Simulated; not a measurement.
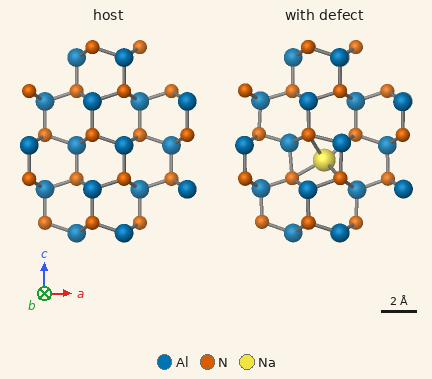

Left: perfect AlN. Right: the same region with one point defect, after relaxing the atoms in a supercell of 48 sites. The picture is a ball-and-stick view of the atoms within 6.0 Å of one point, in a slice 5.0 Å thick across the line of sight, seen along the b axis.

Theory: DFT PBE, scalar-relativistic, plane waves, PAW. Set-up: plane-wave cutoff 420 eV; k-point mesh 2 × 2 × 2; occupations gaussian; smearing width 0.01 eV; mesh shifted by (0.5, 0.5, 0.5); no spin polarisation. The cell is small and the k-mesh coarse, so the numbers are rough. A uniform background neutralises the charged cell. The axes drawn are those of the host's conventional cell.

What kind of defect was made?

Answer. An extra sodium atom is put between the host's atoms (an interstitial).

The charge state of the cell is +1.

What does the relaxation do around it?

Answer. The Na atom starts with 3 Al at 1.82 Å, 3 N at 1.85 Å around its place and ends with 6 N at 2.10 to 2.31 Å, 3 Al at 2.22 Å. Of the host's atoms, an aluminium atom moves furthest from its site, by 0.22 Å.

Wall-clock times, where recorded: PBE single point (48 atoms), 3.9 s; PBE relaxation (49 atoms), 27 s. They ran on 4 threads of Arm Neoverse V2. This isn't a like-for-like benchmark. The machines were shared with other jobs. The program was a development build.
